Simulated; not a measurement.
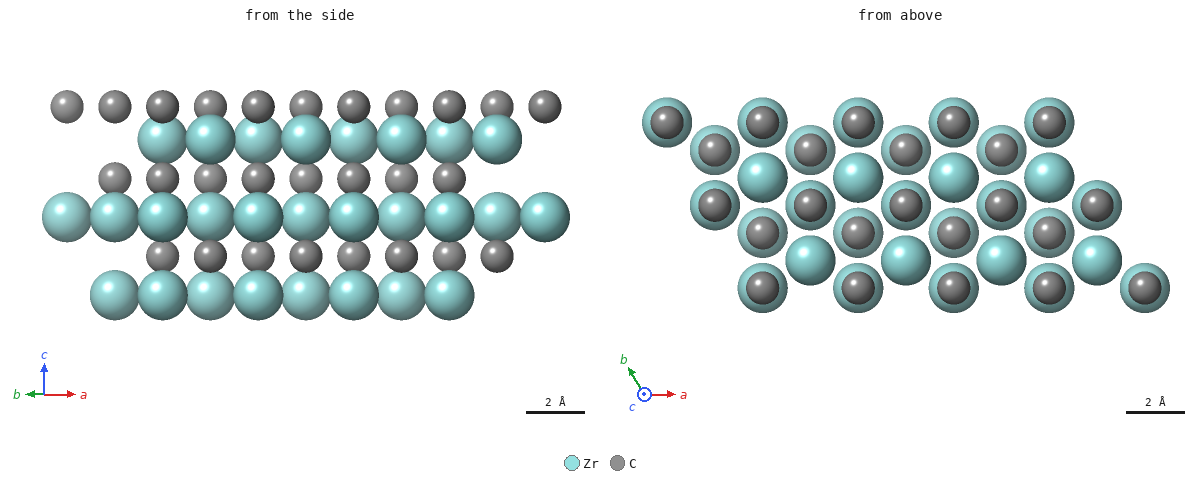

A spheres-only picture of a periodic slab, seen from the side and from above. The surface normal points up in side views; the vacuum is left out. 2×1 cells are drawn in the plane, with atoms at the edges repeated.

The cell holds 12 Zr, 12 C. The slab was cut from bulk ZrC (Fm-3m).

Q: Which species face the vacuum on either side?

A: The top face ends in C, the bottom face in Zr. The faces differ, so the slab can carry a dipole.

Q: How thick is it?

A: About 7 Å from the lowest to the highest atom.

Q: Name the atomic layers in order from the top face down.

A: Six planes: C / Zr / C / Zr / C / Zr.

Q: Which lattice plane is parallel to the surface?

A: (1 1 1).

Level of theory and settings: DFT PBE, scalar-relativistic, plane waves, PAW, a kinetic-energy cutoff of 420 eV, Brillouin-zone sampling on a 3×3×1 mesh, Gaussian smearing of 0.1 eV, no spin polarisation.

Q: Give the work function of each face.

A: 6.82 eV at the top and 4.35 eV at the bottom.

Its origin is a structure based on an entry of the Crystallography Open Database, from which, or from its relaxed cell, a slab was cut. The atoms were relaxed in a fixed cell with DFT PBE, scalar-relativistic, plane waves, PAW, but for twelve held in place.

Some atoms or directions were held in place while the rest relaxed, and force components of up to 1.6 eV/Å remain.

The PBE relaxation behind this (24 atoms in its input) took 63 s of wall time on 4 threads of Arm Neoverse V1, with a peak memory of 1.6 GiB. Command: `dft run input.yaml --threads 4 --pin off --max-ram 10240MiB --backend cpu --events-out ev --progress --plain --runs-dir out`. The host was shared, and the program was a development build.
